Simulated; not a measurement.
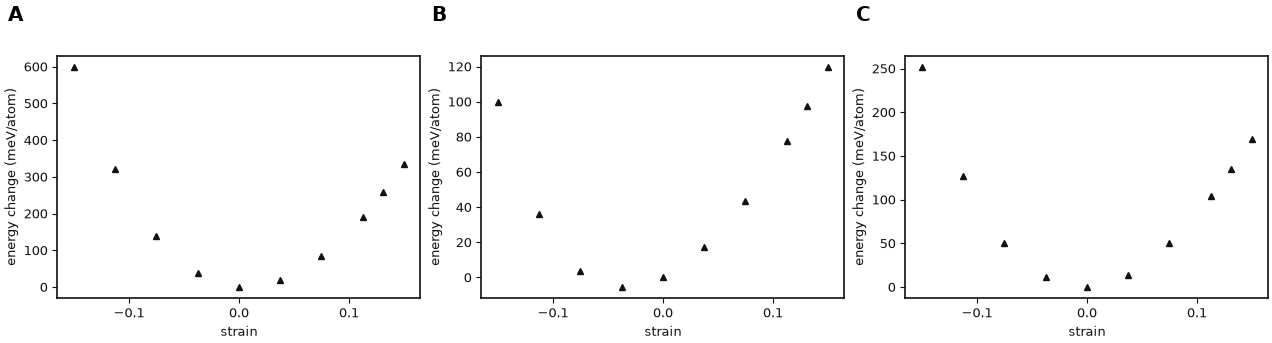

Each panel shows the energy change against strain for one of these solids: Ti, Im-3m (No. 229), 17.7 Å³/atom, strain pattern [0, 1, 0, 0, 0, 0]; TiAl, P-6m2 (No. 187), 16.7 Å³/atom, strain pattern [0, 1, 0, 0, 0, 0]; ZrO₂, Fm-3m (No. 225), 10.9 Å³/atom, strain pattern [0, 0, 1, 0, 0, 0].

How it was computed, with an electronic-structure code: homogeneous strain of a crystal along one Voigt pattern with engineering shear, fractional coordinates fixed, by plane-wave density functional theory with PAW datasets, free energies less that of the undisturbed cell, pressure positive in compression; scalar-relativistic. Level: r2SCAN, no spin polarisation.

### Match the panels to the solids.

A is ZrO₂ (energy change from 0 meV/atom to 599 meV/atom); B is Ti (energy change from −5 meV/atom to 120 meV/atom); C is TiAl (energy change from 0 meV/atom to 252 meV/atom).

For Ti, limits of the calculation: reference crystal is not relaxed.

For TiAl, limits of the calculation: reference crystal is not relaxed.

For ZrO₂, limits of the calculation: reference crystal is not relaxed.

Time and hardware: 30 of the runs behind this (r2SCAN single point) took 4.4 to 41 s of wall time each (median 11 s), on one thread of various AMD EPYC and Intel Xeon processors. The hosts were shared, so the times are rough. The program was a development build.
